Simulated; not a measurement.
## A series of single points on SiO2

System: SiO2 (P3₁21, 9 atoms in the cell).
Method: DFT PBEsol, scalar-relativistic, plane waves, PAW, PAW set soft_1, no spin polarisation.

The 7 runs differ only in the geometry, by an even scaling of the cell at fixed fractional positions. The structure derives from an entry of the Crystallography Open Database.

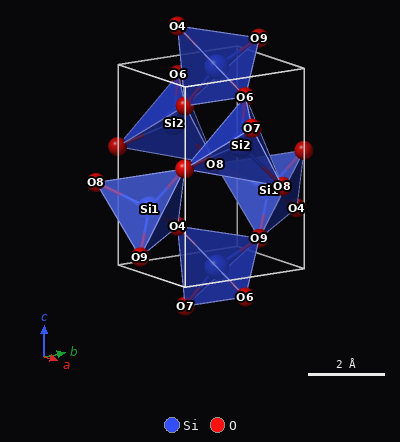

Figure 1. The structure of run 4 (polyhedral view of the cell of the calculation, seen slightly off an axis; polyhedra are completed across the faces of the cell; atoms are numbered from 1 in the order of the input). An atom can appear more than once, as a periodic image.

**Input of run 4**
```yaml
crystal:
  lattice:
    - [4.9951998585, 0.0, 0.0]
    - [-2.4975999292, 4.3259699744, 0.0]
    - [0.0, 0.0, 5.3468619285]
  atoms:
    - { symbol: Si, position: [0.4705729289, 0.0, 0.3333333333] }
    - { symbol: Si, position: [0.0, 0.4705729289, 0.6666666667] }
    - { symbol: Si, position: [0.5294270711, 0.5294270711, 0.0] }
    - { symbol: O, position: [0.4126348346, 0.2666388283, 0.2142498562] }
    - { symbol: O, position: [0.7333611717, 0.1459960063, 0.5475831895] }
    - { symbol: O, position: [0.8540039937, 0.5873651654, 0.8809165228] }
    - { symbol: O, position: [0.2666388283, 0.4126348346, 0.7857501438] }
    - { symbol: O, position: [0.1459960063, 0.7333611717, 0.4524168105] }
    - { symbol: O, position: [0.5873651654, 0.8540039937, 0.1190834772] }
basis:
  ecutwfc: 520.0
kpoints:
  mp_grid: { grid: [6, 6, 6] }
hamiltonian:
  xc: pbesol
  pseudopotentials: { kind: paw, paw: { folder: soft_1 } }
scf:
  occupations: { method: gaussian, width: 0.05 }
output:
  forces: true
  stress: true
  eigenvalues: true
```

Command:
```bash
dft run input.yaml --threads 2 --pin off --max-ram 4096MiB --backend cpu --events-out ev --progress --plain --runs-dir out
```

Lattice vectors (Å) and fractional positions of run 4:
```
   4.995200    0.000000    0.000000
  -2.497600    4.325970    0.000000
   0.000000    0.000000    5.346862
Si  0.470573  0.000000  0.333333
Si  0.000000  0.470573  0.666667
Si  0.529427  0.529427  0.000000
O   0.412635  0.266639  0.214250
O   0.733361  0.145996  0.547583
O   0.854004  0.587365  0.880917
O   0.266639  0.412635  0.785750
O   0.145996  0.733361  0.452417
O   0.587365  0.854004  0.119083
```

Run 2 differs from it as follows:
```diff
-    - [4.9951998585, 0.0, 0.0]
-    - [-2.4975999292, 4.3259699744, 0.0]
-    - [0.0, 0.0, 5.3468619285]
+    - [4.858297986, 0.0, 0.0]
+    - [-2.429148993, 4.207409475, 0.0]
+    - [0.0, 0.0, 5.2003221642]
```

**Results, with one run withheld**

```tsv
run	volume per atom (Å³)	free energy per atom, from the lowest run given (meV)	pressure (GPa)	gap on the mesh (eV)
1	11.297	135.22	31.23	6.51
2	11.811	?	?	?
3	12.324	13.10	8.41	5.98
4	12.838	0.00	0.04	5.70
5	13.351	11.18	−6.79	5.40
6	13.865	42.20	−12.36	5.10
7	14.378	89.25	−16.87	4.78
```

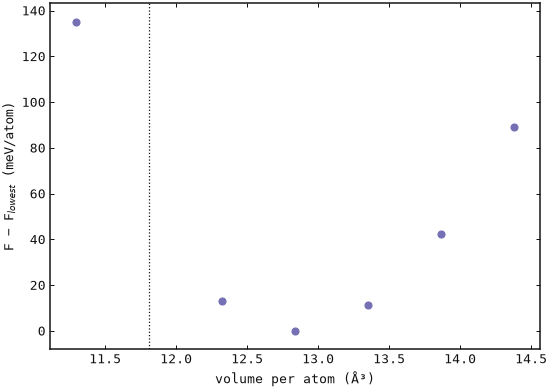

Figure 2. Free energy per atom of the runs given; the dotted line marks run 2.

What should run 2 give?

A cubic polynomial in V^(−2/3) (the Birch–Murnaghan form), fitted to the 6 runs given, misses them by at most 0.02 meV per atom. With x = V^(−2/3) − 0.18142 Å⁻², it reads F = 0.47999 − 967.87 x + 5.0973e+05 x² + 1.1343e+05 x³ (meV per atom). At run 2 it gives 55.81 meV per atom, and the run itself gives 55.88. The slope of the fit gives a pressure −dF/dV of 18.65 GPa there, and the run prints 18.66 GPa. The fit has its minimum at 12.840 Å³ per atom, where V d²F/dV² gives 188 GPa. Cell shape and fractional positions are held, so this is the stiffness under even scaling; the relaxed bulk modulus wasn't computed. The gap on the mesh goes, without turning, from 6.51 eV in run 1 to 4.78 eV in run 7; run 2 has 6.25 eV. These are gaps of this functional on this mesh, which can miss the band edges; they aren't the measured gap.

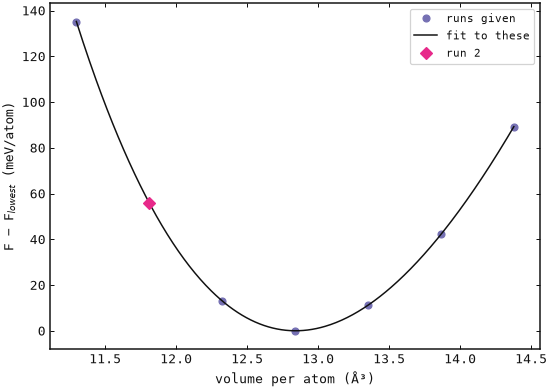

Figure 3. The fit and the withheld run.

**Output, shortened to warnings, some set-up lines, iterations and results (run 2)**
```
Warning: [file] the record states the generating functional pbe (its physics header spells it `PBE`), which answers neither for hamiltonian.xc's functional nor for the pbesol family's — results may be inconsistent (PPs are generated against a specific XC)
Warning: [file] the record states the generating functional pbe (its physics header spells it `PBE`), which answers neither for hamiltonian.xc's functional nor for the pbesol family's — results may be inconsistent (PPs are generated against a specific XC)
Basis set: ecut = 520 eV, 2869 PW (Γ), exchange–correlation on 80×80×80 points (8 copies of the dense FFT grid, shifted against one another)
Symmetry: 6 space group operations
k-points: 34 of 216 (time reversal used)
Initial density: superposition of atomic densities (chi_scale 0.1, normalization cell, long waves kept (reshape's long-wave potential 0.01 eV rms))
[...]
SCF iter   1: F=—  HF=-5244.490782 eV  |F-HF|=—  |Δ(HF+E_count)|=         —  Δρ=1.37e-1  dr2=1.74e1  ethr=3.10e-3  ⟨swp⟩=7.3  Hψ=5996  notcnv=0  defer=15
SCF iter   2: F=—  HF=-5239.523209 eV  |F-HF|=—  |Δ(HF+E_count)|=    4.97e0  Δρ=4.43e-2  dr2=9.76e-1  ethr=3.10e-3  ⟨swp⟩=3.6  Hψ=2911  notcnv=0  defer=96
SCF iter   3: F=—  HF=-5239.382649 eV  |F-HF|=—  |Δ(HF+E_count)|=   1.41e-1  Δρ=2.13e-2  dr2=2.75e-1  ethr=2.03e-3  ⟨swp⟩=1.9  Hψ=1152  notcnv=0  defer=96
SCF iter   4: F=—  HF=-5239.369574 eV  |F-HF|=—  |Δ(HF+E_count)|=   1.31e-2  Δρ=1.85e-3  dr2=3.18e-3  ethr=5.73e-4  ⟨swp⟩=2.9  Hψ=2010  notcnv=0  defer=96
SCF iter   5: F=—  HF=-5239.374353 eV  |F-HF|=—  |Δ(HF+E_count)|=   4.78e-3  Δρ=4.93e-4  dr2=2.49e-4  ethr=6.62e-6  ⟨swp⟩=2.0  Hψ=2173  notcnv=0  defer=66
SCF iter   6: F=—  HF=-5239.374567 eV  |F-HF|=—  |Δ(HF+E_count)|=   2.15e-4  Δρ=9.06e-5  dr2=1.17e-5  ethr=5.18e-7  ⟨swp⟩=2.0  Hψ=1605  notcnv=0  defer=33
SCF iter   7: F=—  HF=-5239.374586 eV  |F-HF|=—  |Δ(HF+E_count)|=   1.81e-5  Δρ=1.56e-5  dr2=2.20e-7  ethr=2.43e-8  ⟨swp⟩=2.0  Hψ=1837  notcnv=0  defer=33
SCF iter   8: F=-5239.374586 eV  HF=-5239.374586 eV  |F-HF|=8.69e-9  |Δ(HF+E_count)|=   6.25e-7  Δρ=3.82e-6  dr2=1.51e-8  ethr=2.08e-10  ⟨swp⟩=12.2  Hψ=6201  notcnv=0
SCF 1 converged in 8 iterations: F = -5239.374586 eV  dr2 = 1.51e-8
SCF converged after 8 iterations
Free energy (F): -5239.374586 eV
Harris-Foulkes:  -5239.374586 eV  (|F-HF|=8.69e-9)
Internal energy: -5239.374586 eV  (E = F + TS)
E sigma→0 (E₀):  -5239.374586 eV
Fermi energy:    6.137767 eV
--- Per-component energies (eV) ---
  E_band       = -190.074913
  E_kinetic    = 1177.391363
  E_local      = -2879.198290  (includes V_loc(G=0)·N_el)
  E_nonlocal   = 389.082766
  E_hartree    = 1048.763235
  E_xc         = -599.449650
  E_vxc        = -697.255604  (∫ρ·V_xc dr)
  E_paw        = -2445.566988  (= ΣΔE_a)
  E_vpaw       = -277.620727  (= ΣTr[D̂ρ^β])
  E_aug_tail   = 0.001328  (compensation charges beyond the density's cutoff)
  E_ewald      = -1930.704759
  E_core_change = 0.306410  (= ΣΔE_core)
  E_smearing   = -0.000000  (= −TS)
  E_closure    = 0.000000  (closes the sum)
  Σ components = -5239.374586   (vs F -5239.374586, Δ=0.00e0)
--- Forces (eV/Å), atoms counted from 1 ---
  atom   1  Si    -0.57382194     0.00000000    -0.00000000
  atom   2  Si     0.28691097    -0.49694438     0.00000000
  atom   3  Si     0.28691097     0.49694438    -0.00000000
  atom   4  O     -0.69455505    -0.31043361     0.83522667
  atom   5  O      0.61612092    -0.44628551     0.83522667
  atom   6  O      0.07843413     0.75671912     0.83522667
  atom   7  O      0.07843413    -0.75671912    -0.83522667
  atom   8  O     -0.69455505     0.31043361    -0.83522667
  atom   9  O      0.61612092     0.44628551    -0.83522667
  max |Σ_I F_I| component: 2.22e-16 eV/Å
--- Stress (GPa, compression-positive) ---
       17.321512       0.000000       0.000000
        0.000000      17.321512       0.000000
        0.000000       0.000000      21.322483
  P = ⅓ Tr σ = 18.6552 GPa (186.552 kbar)
```

Warnings of the run: the PAW datasets were made with another functional.

Run times: 7 timed runs behind this (PBEsol single point; inputs of 9 atoms) took 14 to 16 s of wall time each (median 15 s), on 2 threads of Arm Neoverse N1. The hosts were shared, so the times are rough. The program was a development build.
